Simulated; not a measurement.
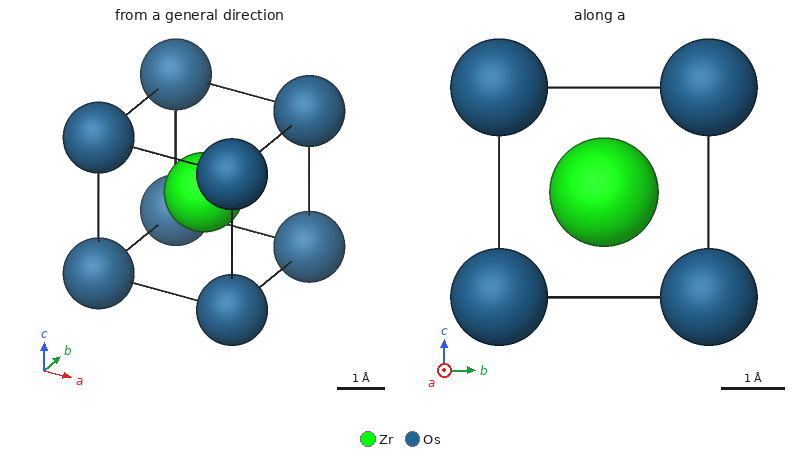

Spheres-only drawing of the structure, looking from a general direction and along the a axis. The edges of the conventional unit cell are marked.

Cell parameters: a = 3.35 Å, b = 3.35 Å, c = 3.35 Å, α = 90.00°, β = 90.00°, γ = 90.00°.

Question: What ratio of elements does the structure have?

Answer: ZrOs. The cell holds 1 Zr, 1 Os, counting shared atoms by their share.

Question: Determine the space group.

Answer: Pm-3m (No. 221), with Zr on 1b and Os on 1a.

Question: Give the prototype.

Answer: Caesium chloride (CsCl, B2) type.

The initial geometry was a structure based on an entry of the Crystallography Open Database. The cell was then strained or its atoms displaced on purpose. An electronic-structure calculation with the program was run on it.

At this level of theory the cell isn't at rest (stretched, at -11 GPa), so its distances can differ from those at equilibrium, the more so the softer the solid.

Time and hardware: the PBE single point behind this (2 atoms in its input) took 2.4 s of wall time on one thread (processor not recorded). The command was `dft run input.yaml --threads 1 --pin off --max-ram 2560MiB --backend cpu --events-out ev --progress --plain --runs-dir out`. The program was a development build.
